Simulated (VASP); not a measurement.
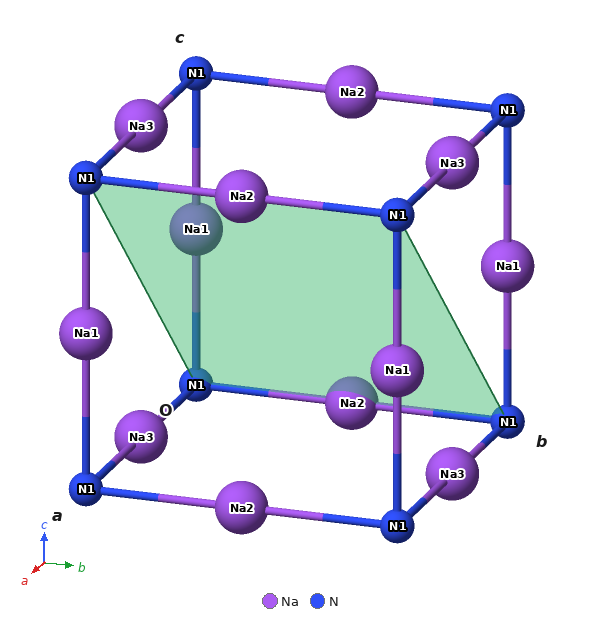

For Na3N, an entry of the Crystallography Open Database, as set up for an electronic-structure calculation: the shaded plane is a symmetry element of the crystal. The drawing is computed from the coordinates (standard cell, symmetry found to 0.002 Å).

a = 4.725 Å, b = 4.725 Å, c = 4.725 Å, α = 90.00°, β = 90.00°, γ = 90.00°.

```
atom       x       y       z
 Na1  0.0000  0.0000  0.5000
 Na2  0.0000  0.5000  0.0000
 Na3  0.5000  0.0000  0.0000
  N1  0.0000  0.0000  0.0000
```

Is it a mirror or a glide plane, and what is the operation?

Answer. It is a mirror plane, parallel to (1 0 −1), through (1/2, 1/2, 1/2): x, y, z → z, y, x.

Onto which atom does it carry each atom (up to whole multiples of a, b and c)?

Answer. Na1 → Na3, Na2 → Na2, Na3 → Na1, N1 → N1.

Cost: the PBE single point behind this (4 atoms in its input) took 43 s (wall time) on one MPI rank of Intel Xeon Platinum 8488C (Sapphire Rapids). Launch command: `mpirun -np 1 vasp_std > vasp.out`. The host was shared with other jobs.
